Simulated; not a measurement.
## Single-point calculation of TaN (part 2 of 2)

The same run, continued: TaN (slab, 24 atoms in the cell); DFT PBE+D3(BJ), scalar-relativistic, plane waves, PAW, no spin polarisation; cutoff 420 eV, 3×3×1 k-mesh, Gaussian smearing of 0.1 eV. The structure derives from an entry of the Crystallography Open Database. It belongs to a series of runs on one base structure; here: the slab at its places in the relaxed adsorbed structure.

Geometry of the input (Å; fractional positions):
```
5.7616  0.0000  0.0000
0.0000  5.8570  0.0000
0.0000  0.0000  23.9177
N  0.0000  0.7500  0.3345
N  0.0000  0.2500  0.3345
N  0.5000  0.7500  0.3345
N  0.5000  0.2500  0.3345
Ta 0.2500  0.0000  0.3698
Ta 0.2500  0.5000  0.3698
Ta 0.7500  0.0000  0.3698
Ta 0.7500  0.5000  0.3698
N  0.0000  0.5000  0.4405
N  0.0000  0.0000  0.4405
N  0.5000  0.5000  0.4405
N  0.5000  0.0000  0.4405
Ta 0.2500  0.7499  0.4771
Ta 0.2500  0.2500  0.4772
Ta 0.7500  0.7500  0.4771
Ta 0.7500  0.2500  0.4772
N  -0.0000  0.2501  0.5477
N  -0.0000  0.7500  0.5476
N  0.5000  0.2500  0.5478
N  0.5000  0.7500  0.5477
Ta 0.2501  0.5001  0.5832
Ta 0.2497  -0.0005  0.5845
Ta 0.7504  0.5005  0.5845
Ta 0.7498  -0.0001  0.5832
```

### Output, continued
```
  k-point 0: bands = ["-65.9857", "-65.9528", "-65.9259", "-65.8942", "-65.6893", "-65.6462", "-65.6394", "-65.6100", "-65.5977", "-65.5761", "-65.5621", "-65.5292", "-33.0393", "-33.0330", "-32.8818", "-32.8759", "-32.8309", "-32.8065", "-32.7488", "-32.7063", "-32.6487", "-32.6035", "-32.5495", "-32.4652", "-32.4384", "-32.4270", "-32.3764", "-32.3228", "-32.3081", "-32.2758", "-32.2714", "-32.1905", "-32.1895", "-32.1844", "-32.1207", "-32.1116", "-32.0917", "-32.0115", "-32.0099", "-31.9709", "-31.9482", "-31.9219", "-31.8990", "-31.8599", "-31.7197", "-31.6778", "-31.6546", "-31.5942", "-14.5858", "-13.5037", "-13.1869", "-13.0200", "-12.9525", "-12.8678", "-12.6346", "-12.5553", "-11.6308", "-10.8293", "-10.3014", "-10.2400", "-6.0707", "-5.3198", "-5.1434", "-4.9735", "-4.9511", "-4.5275", "-4.3630", "-4.3073", "-4.0701", "-3.7679", "-3.3762", "-3.1622", "-3.0045", "-2.6439", "-2.6135", "-2.5959", "-2.5055", "-2.2454", "-2.1153", "-1.8838", "-1.7677", "-1.6799", "-1.6568", "-1.5215", "-1.2400", "-1.0313", "-0.9646", "-0.9024", "-0.8958", "-0.7618", "-0.5866", "-0.3222", "-0.2672", "-0.2113", "0.0021", "0.5060", "0.7517", "1.1772", "1.3361", "1.3449", "1.4616", "1.5542", "1.6071", "1.6347", "1.7465", "1.8061", "2.4104", "2.5294", "2.7277", "3.3673", "3.5695", "3.9724", "3.9961", "4.0543", "4.3346", "4.8234", "4.9948", "5.1579", "5.4572", "5.7097", "5.7117", "5.7477", "5.8561", "5.9142", "6.1453", "6.1787", "6.1941", "6.2596", "6.3182", "6.3675", "6.3709", "6.3876"]
  k-point 1: bands = ["-65.9760", "-65.9583", "-65.9207", "-65.9036", "-65.6786", "-65.6570", "-65.6291", "-65.6082", "-65.6015", "-65.5845", "-65.5539", "-65.5374", "-32.9947", "-32.9162", "-32.8766", "-32.7999", "-32.7376", "-32.7308", "-32.7062", "-32.6595", "-32.5649", "-32.5219", "-32.5203", "-32.4895", "-32.4704", "-32.4664", "-32.4265", "-32.3676", "-32.3661", "-32.3105", "-32.2882", "-32.1912", "-32.1751", "-32.1709", "-32.1315", "-32.1050", "-32.0849", "-32.0360", "-32.0351", "-32.0059", "-31.9531", "-31.9404", "-31.9333", "-31.9171", "-31.8417", "-31.7453", "-31.7035", "-31.6710", "-14.2323", "-13.4526", "-13.2467", "-13.1216", "-13.0379", "-12.7827", "-12.7821", "-12.6266", "-11.3074", "-10.6663", "-10.6479", "-10.3708", "-5.5785", "-4.8201", "-4.8113", "-4.8037", "-4.7586", "-4.7232", "-4.5911", "-4.2487", "-4.2329", "-3.6174", "-3.5990", "-3.1280", "-2.8484", "-2.7813", "-2.7425", "-2.5074", "-2.3985", "-2.1800", "-1.9913", "-1.9429", "-1.7886", "-1.7764", "-1.6997", "-1.6503", "-1.4679", "-1.3311", "-1.0435", "-0.7364", "-0.6609", "-0.5308", "-0.4070", "-0.1971", "-0.1824", "0.1928", "0.5909", "0.7630", "0.9216", "0.9927", "1.0532", "1.0934", "1.2765", "1.4137", "1.7492", "1.8371", "1.9514", "1.9605", "2.1602", "2.1860", "2.5022", "3.1530", "3.2296", "3.3693", "3.7568", "4.2518", "4.2664", "4.6822", "4.7711", "4.8987", "4.9154", "4.9636", "5.2098", "5.2221", "5.4952", "5.6074", "5.7056", "5.8800", "5.8863", "5.9325", "6.0067", "6.1681", "6.3705", "6.4045"]
  k-point 2: bands = ["-65.9743", "-65.9548", "-65.9242", "-65.9053", "-65.6768", "-65.6519", "-65.6341", "-65.6098", "-65.5981", "-65.5741", "-65.5644", "-65.5410", "-33.0007", "-32.9221", "-32.8342", "-32.7679", "-32.7151", "-32.6998", "-32.6816", "-32.6410", "-32.6254", "-32.5133", "-32.4301", "-32.4193", "-32.3909", "-32.3621", "-32.3587", "-32.3521", "-32.3286", "-32.3084", "-32.2994", "-32.2502", "-32.2498", "-32.2062", "-32.1963", "-32.1653", "-32.1164", "-32.1112", "-32.0923", "-32.0380", "-31.9910", "-31.9445", "-31.9363", "-31.9264", "-31.8822", "-31.8592", "-31.6571", "-31.6153", "-14.1447", "-13.2990", "-13.2649", "-13.0948", "-12.9752", "-12.9332", "-12.7769", "-12.6582", "-11.3383", "-10.6760", "-10.6717", "-10.4103", "-5.1498", "-5.0489", "-4.9111", "-4.9085", "-4.8841", "-4.8228", "-4.6258", "-3.7937", "-3.5330", "-3.4216", "-3.4023", "-3.1847", "-3.1704", "-2.7512", "-2.7359", "-2.6516", "-2.5457", "-2.4438", "-2.3508", "-2.2843", "-2.1490", "-1.7042", "-1.5220", "-1.4859", "-1.4623", "-1.3894", "-1.2815", "-1.1477", "-1.0713", "-0.9264", "-0.2546", "0.0069", "0.3149", "0.6024", "0.6984", "0.7193", "0.8194", "0.9415", "1.2303", "1.3240", "1.3602", "1.7848", "1.7962", "1.9278", "1.9968", "2.0053", "2.1710", "2.4728", "2.7371", "3.1330", "3.3611", "3.4329", "3.4628", "3.5955", "4.2820", "4.4312", "4.6093", "4.9214", "5.1972", "5.3023", "5.4228", "5.4661", "5.5641", "5.5926", "5.7182", "5.8759", "6.0030", "6.1540", "6.1825", "6.2097", "6.2710", "6.4299"]
  k-point 4: bands = ["-65.9653", "-65.9527", "-65.9266", "-65.9143", "-65.6663", "-65.6448", "-65.6415", "-65.6204", "-65.5896", "-65.5728", "-65.5658", "-65.5492", "-32.8410", "-32.8006", "-32.7739", "-32.7225", "-32.6740", "-32.6262", "-32.6031", "-32.5956", "-32.5643", "-32.5321", "-32.4609", "-32.4454", "-32.4117", "-32.3959", "-32.3916", "-32.3738", "-32.3383", "-32.3344", "-32.3268", "-32.2768", "-32.2606", "-32.2024", "-32.1751", "-32.1660", "-32.1315", "-32.1133", "-32.0795", "-32.0335", "-32.0129", "-32.0076", "-31.9641", "-31.9587", "-31.9181", "-31.8784", "-31.8167", "-31.7695", "-13.8722", "-13.3032", "-13.2054", "-13.1260", "-13.1082", "-12.8768", "-12.7982", "-12.7812", "-11.0989", "-10.6461", "-10.6432", "-10.6366", "-4.8088", "-4.6604", "-4.5108", "-4.4949", "-4.4806", "-4.4527", "-4.3849", "-3.9727", "-3.7090", "-3.3016", "-3.2693", "-3.1574", "-3.0670", "-2.9181", "-2.8264", "-2.8050", "-2.7207", "-2.6949", "-2.3351", "-2.2751", "-2.2435", "-2.2104", "-2.0282", "-1.8497", "-1.4426", "-1.4388", "-1.0860", "-1.0809", "-0.6345", "-0.6283", "-0.5125", "-0.1504", "-0.0759", "0.5569", "0.7382", "0.7535", "0.9510", "1.0384", "1.0665", "1.1621", "1.2512", "1.3864", "1.5331", "1.8610", "1.9752", "2.0205", "2.1780", "2.2572", "2.5057", "2.5303", "2.6672", "3.2969", "4.0757", "4.2994", "4.5099", "4.7155", "4.7840", "4.7961", "4.9889", "5.1387", "5.3311", "5.4212", "5.5611", "5.6317", "5.8433", "5.8888", "5.8954", "5.9697", "6.0920", "6.2714", "6.2872", "6.3594"]
```

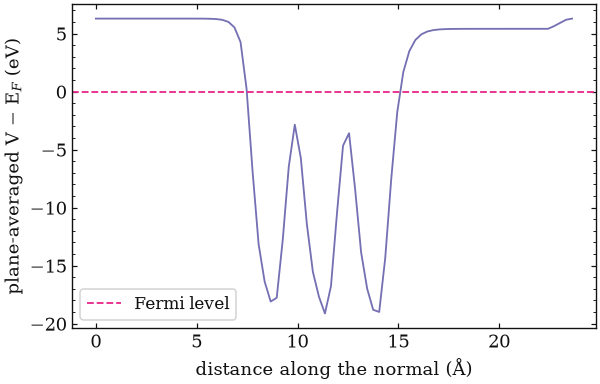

Plane average of the electrostatic potential energy of an electron across the cell, from the Fermi level. The vacuum level lies 5.41 eV above the Fermi level on the upper side and 6.29 eV on the lower.

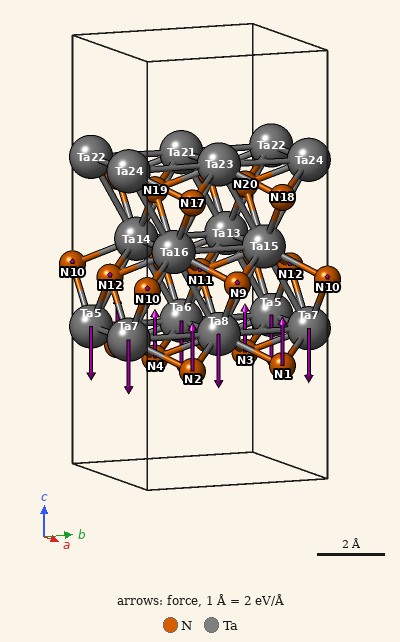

Forces on the atoms as pink arrows (ball-and-stick view of the cell of the calculation, with the vacuum cut short, seen slightly off an axis; atoms are numbered from 1 in the order of the input); the smallest are left out. The largest act on Ta6, Ta7 (3.34 eV/Å); Ta5, Ta8 (3.31 eV/Å); N1, N2, N3, N4 (2.99 eV/Å). The geometry is not a stationary point of this energy.

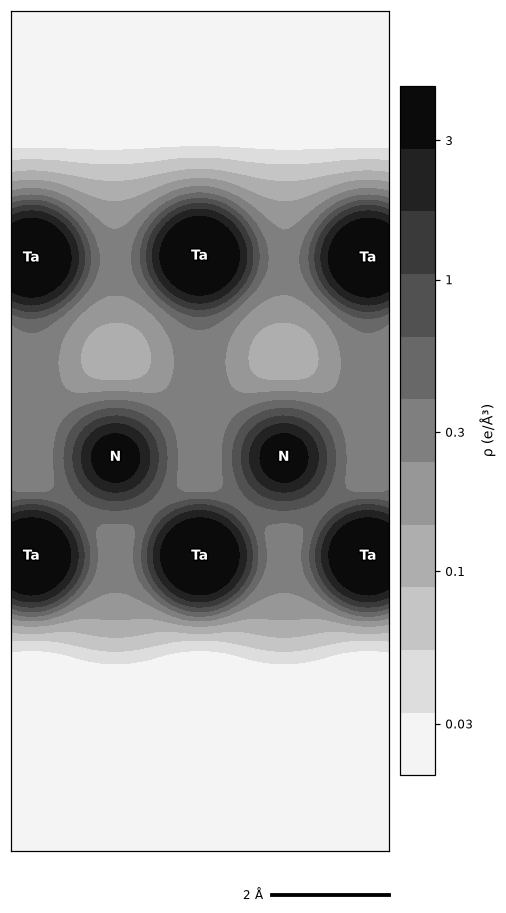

Valence charge density (pseudo) on the (010) plane of the calculation cell, a cut from vacuum to vacuum. Ta–N (2.22 Å): the density is about 0.54 e/Å³ at the midpoint. Ta–Ta (2.88 Å): ρ is about 0.28 e/Å³ halfway. The density dies away to nearly zero in the vacuum. The fields are those of the smooth PAW valence density.

### Summary

| quantity | value |
| --- | --- |
| outcome | converged |
| electrons treated | 216 |
| free energy | −123817.4834 eV |
| work function, top face | 5.41 eV |
| work function, bottom face | 6.29 eV |
| Fermi energy | 2.460 eV |
| gap on the k-point mesh | none (metallic) |
| work function (upper face) | 5.41 eV |
| largest force (length of the vector) | 3.340 eV/Å |
| hardware | 4 threads of AMD EPYC (Zen 5), 32 GiB of memory available, shared host |
| wall time | 6.7 s (CPU time 26 s) |
| peak memory | 2.1 GiB |

### Remarks

Spin–orbit coupling is left out, which matters for Ta.
